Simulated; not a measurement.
# Calculations on TaN

### Relaxation

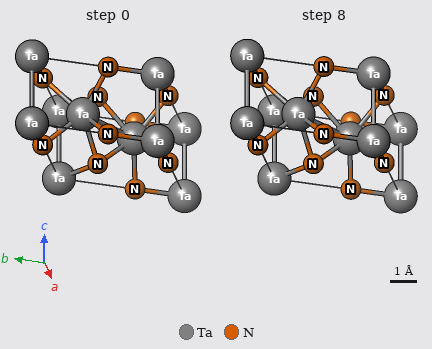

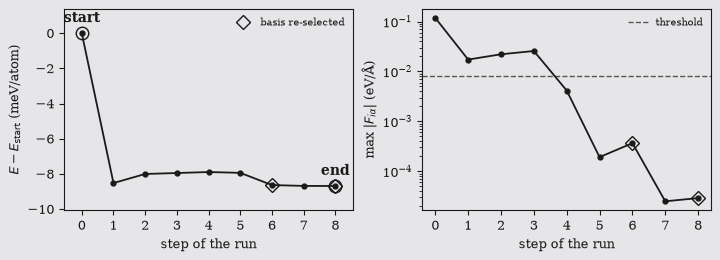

First and last geometry of a relaxation of a crystal of TaN (set up in P-62m), with the history of the run. Style: ball-and-stick. Shown: the cell of the calculation, from a free direction.

Case: relaxed at 3 GPa.

The calculation used an electronic-structure code, DFT PBEsol, scalar-relativistic, plane waves, PAW. (plane-wave cutoff 420 eV; k-point mesh 12 × 12 × 12; occupations gaussian; smearing width 0.1 eV; target pressure 3 GPa; no spin polarisation; cell and atoms relaxed; force threshold 0.008 eV/Å; at most 50 steps)

> Did the run converge, and what did it change?

It converged. Over 6 accepted moves (8 points after the start) the energy falls by 8.7 meV per atom. With the target pressure of 3 GPa, the enthalpy E + pV changes by −4.7 meV per atom. Largest force component: 0.12 eV/Å at the start, under 0.0001 eV/Å at the end. Pressure: 10.09 GPa at the start and 3.00 GPa at the end. At 2 points the geometry stayed and the basis and grid were re-selected for the new cell (energy shift of 0.7 meV per atom at most each time). The atoms keep their places relative to the cell (all moves are under 0.005 Å). The volume changes by +2.0 %, with a = b 5.130 → 5.162 Å (+0.6 %), c 2.869 → 2.889 Å (+0.7 %). Near-neighbour distances that change, for instance: Ta–Ta 3.291 → 3.312 Å, Ta–Ta 2.869 → 2.889 Å, Ta–Ta 2.962 → 2.981 Å, N–Ta 2.018 → 2.033 Å. The space group stays P-62m (No. 189).

### Relaxation

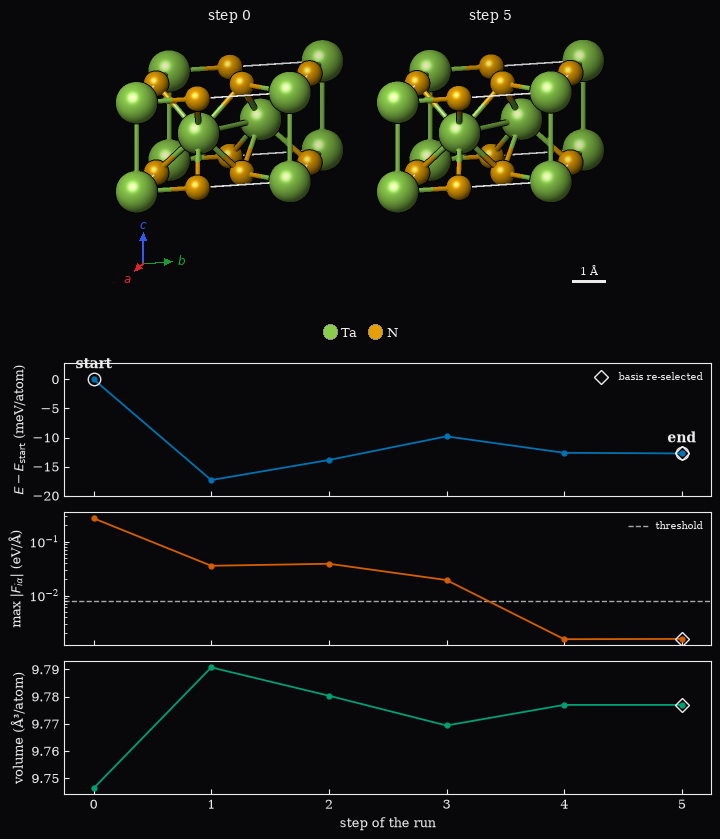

First and last geometry of a relaxation of crystalline TaN (set up in P-62m), with the history of the run. A ball-and-stick model of the cell of the calculation, seen slightly off an axis.

Case: relaxed at 60 GPa.

Method: DFT PBEsol, scalar-relativistic, plane waves, PAW.

Input file:
```yaml
crystal:
  lattice:
    - [4.9331709669, 0.0, 0.0]
    - [-2.4665854834, 4.2722513786, 0.0]
    - [0.0, 0.0, 2.7746545773]
  atoms:
    - { symbol: Ta, position: [0.3333333333, 0.6666666667, 0.5] }
    - { symbol: Ta, position: [0.6666666667, 0.3333333333, 0.5] }
    - { symbol: Ta, position: [0.0, 0.0, 0.0] }
    - { symbol: "N", position: [0.3965673316, 0.0, 0.0] }
    - { symbol: "N", position: [0.6034326684, 0.6034326684, 0.0] }
    - { symbol: "N", position: [0.0, 0.3965673316, 0.0] }
basis:
  ecutwfc: 420
kpoints:
  mp_grid: { grid: [12, 12, 12] }
hamiltonian:
  xc: pbesol
scf:
  occupations: { method: gaussian, width: 0.1 }
output:
  forces: true
  stress: true
  eigenvalues: true
  write_density: true
  write_potential: true
  elf: true
  volumetric_format: npy
relax:
  adjacent_minimum: "off"
  f_tol: 0.008
  max_steps: 50
  cell: { stress_tol: 0.08, p_target: 60.0 }
```

Launched with:
```bash
dft run input.yaml --threads 1 --pin off --max-ram 2560MiB --backend cpu --events-out ev --progress --plain --runs-dir out
```

> What do the curves and the structures tell?

It converged. The energy falls by 12.7 meV per atom in 4 accepted moves (5 points after the start). With the target pressure of 60 GPa, the enthalpy E + pV changes by −1.2 meV per atom. The largest force component goes from 0.27 to 0.0016 eV/Å. The pressure goes from 62.35 to 59.99 GPa. At 1 point the geometry stayed and the basis and grid were re-selected for the new cell (energy shift of 0.1 meV per atom at most each time). The largest moves relative to the cell, 0.012 Å, are those of N4, N5 and N6. N5 goes along [−1 −1 0]. Ta stays in place. The drawn cell changes as follows: a = b 4.933 → 4.930 Å (−0.1 %), c 2.775 → 2.787 Å (+0.5 %); the volume changes by +0.3 %. Near-neighbour distances that change, for instance: Ta1–Ta1 2.775 → 2.787 Å, Ta3–N4 1.956 → 1.967 Å. The space group stays P-62m (No. 189).

```json
{"step": "0", "E − E(0), meV/atom": "0.00", "largest force component, eV/Å": "0.2715", "pressure, GPa": "62.35", "volume, Å³/atom": "9.746", "note": ""}
{"step": "1", "E − E(0), meV/atom": "-17.30", "largest force component, eV/Å": "0.0357", "pressure, GPa": "59.00", "volume, Å³/atom": "9.791", "note": ""}
{"step": "2", "E − E(0), meV/atom": "-13.85", "largest force component, eV/Å": "0.0389", "pressure, GPa": "59.81", "volume, Å³/atom": "9.780", "note": ""}
{"step": "3", "E − E(0), meV/atom": "-9.80", "largest force component, eV/Å": "0.0194", "pressure, GPa": "60.38", "volume, Å³/atom": "9.769", "note": ""}
{"step": "4", "E − E(0), meV/atom": "-12.62", "largest force component, eV/Å": "0.0015", "pressure, GPa": "59.97", "volume, Å³/atom": "9.777", "note": ""}
{"step": "5", "E − E(0), meV/atom": "-12.73", "largest force component, eV/Å": "0.0016", "pressure, GPa": "59.99", "volume, Å³/atom": "9.777", "note": "same geometry, new basis"}
```

### Series

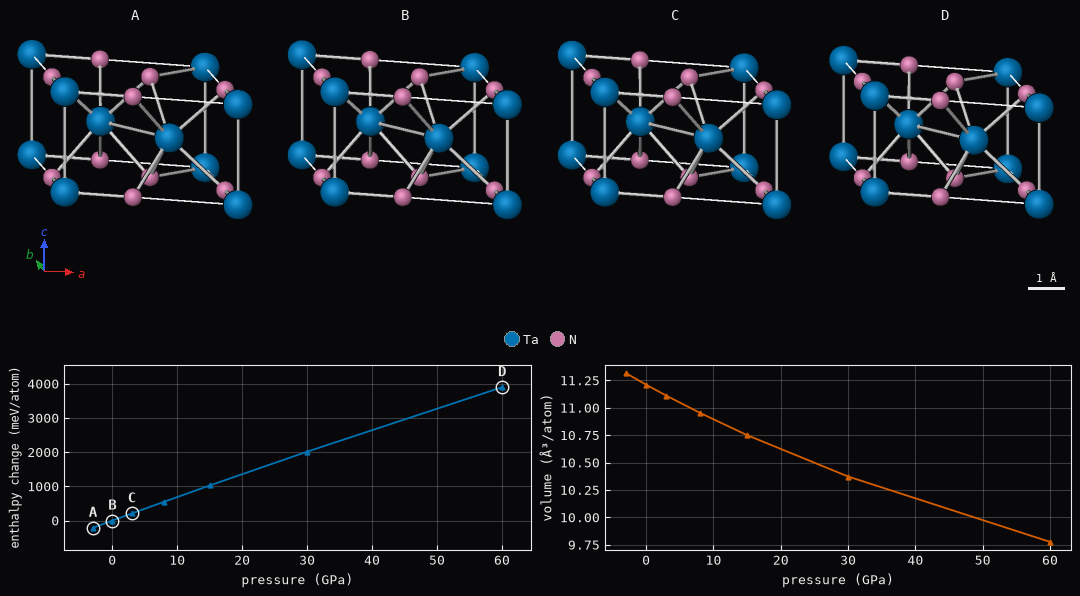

Members of a series of calculations on solid TaN (set up in P-62m), marked on the first curve. Style: ball-and-stick. Shown: the cell of the calculation, slightly off an axis.

Method: DFT PBEsol, scalar-relativistic, plane waves, PAW. (plane-wave cutoff 420 eV; k-point mesh 12 × 12 × 12; occupations gaussian; smearing width 0.1 eV; no spin polarisation)

**How does the crystal respond to pressure?**

The structure is relaxed at several pressures. A (pressure −3.0 GPa): enthalpy change −211 meV/atom, volume 11.32 Å³ per atom. B (pressure 0.0 GPa): enthalpy change 0.0 meV/atom, volume 11.21 Å³ per atom. C (pressure 3.0 GPa): enthalpy change 209 meV/atom, volume 11.11 Å³ per atom. D (pressure 60.0 GPa): enthalpy change 3900 meV/atom, volume 9.78 Å³ per atom. The rest compares A with D. The drawn cell changes as follows: a = b 5.196 → 4.930 Å (−5.1 %), c 2.904 → 2.787 Å (−4.0 %); the volume changes by −13.6 %. Near-neighbour distances before and after: Ta–Ta 3.000 → 2.846 Å, Ta–Ta 2.904 → 2.787 Å, N–Ta 2.160 → 2.053 Å.

Cost: 7 of the runs behind this (inputs of 6 atoms) needed 4.1 to 8.4 min of wall time each (median 5.8 min), on one thread of AMD EPYC (Zen 3) or Arm Neoverse N1. For example: PBEsol cell relaxation, 6.9 min. The hosts were shared with other jobs. The program was a development build.
